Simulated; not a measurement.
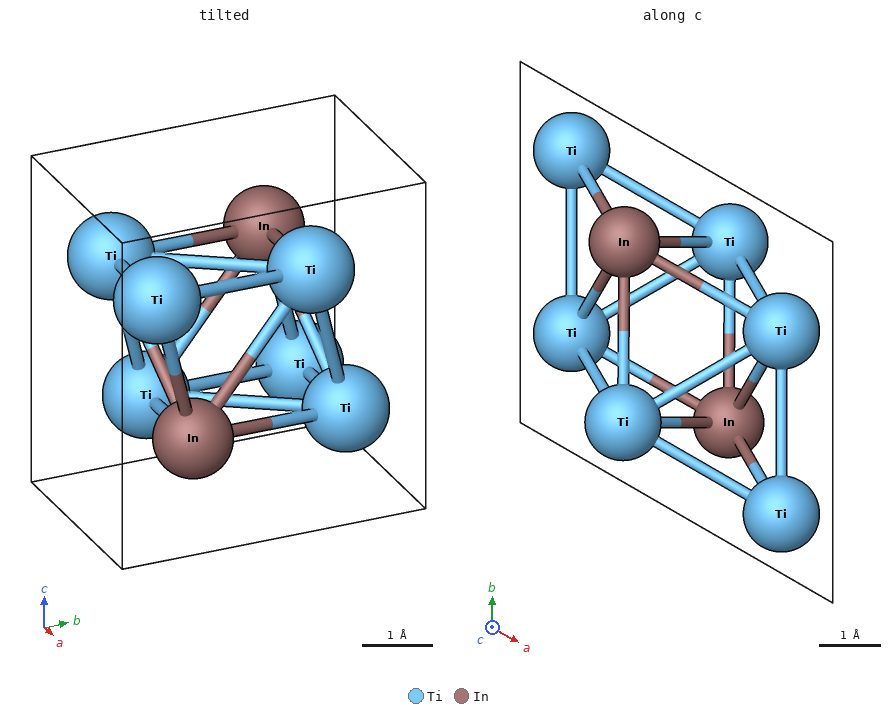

Structure drawing (ball-and-stick), viewed slightly off an axis and along the c axis. Lines trace the edges of the conventional unit cell. Cell: a = 5.92 Å, b = 5.92 Å, c = 4.79 Å, α = 90.00°, β = 90.00°, γ = 120.00°.

Its origin is a structure listed in the Materials Project. Earlier steps of the study, as a rule a relaxation of our own, may have changed the cell and positions, so they can lie some per cent off the listed ones. It was the input of a calculation with the program.

Question: Summary of the structure:

Answer: It has the composition Ti3In. The structure has P6_3/mmc (No. 194) symmetry and a primitive hexagonal lattice. Cell content: 6 Ti, 2 In, that is 2 formula units. Each Ti has eight Ti and four In in an anticuboctahedral arrangement (about 2.9 to 3.0 Å to Ti, 3.0 Å to In). Each In atom has twelve Ti in an anticuboctahedral arrangement at about 3.0 Å around it. The bonds build a three-dimensional framework.

Level of theory and settings: unnamed code, DFT PBE, scalar-relativistic, plane waves, PAW, a kinetic-energy cutoff of 420 eV, a 6×6×8 k-point grid, Gaussian smearing of 0.1 eV, no spin polarisation.

Question: Is it conducting or gapped at this level?

Answer: No gap: in this calculation bands cross the Fermi level.

Question: What charge does Bader's analysis assign to each element?

Answer: Ti +0.45 e; In -1.34 e.

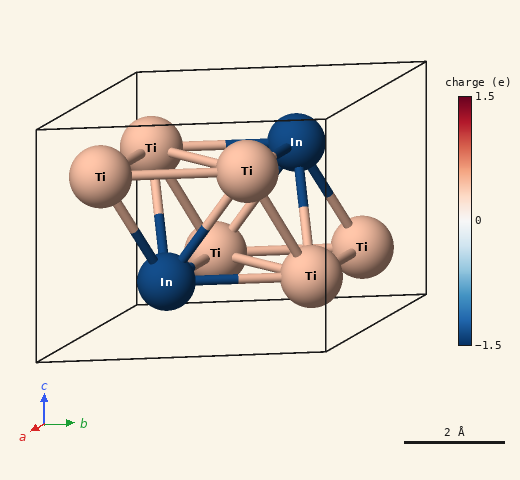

The atoms coloured by those charges. The run's cell of 8 atoms is drawn.

Question: Has the structure come to rest?

Answer: Yes. All forces vanish to within 0.01 eV/Å. The pressure is 0.0 GPa, close to zero.

Run time: a run of the PBE single point behind this (8 atoms in its input) took 4.5 min (wall time) on one thread of Intel Xeon at 2.5 GHz (Skylake/Cascade Lake), with a peak memory of 0.92 GiB. Launch command: `dft run input.yaml --threads 1 --pin off --max-ram 2560MiB --backend cpu --events-out ev --progress --plain --runs-dir out`. The host was shared, and the program was a development build.
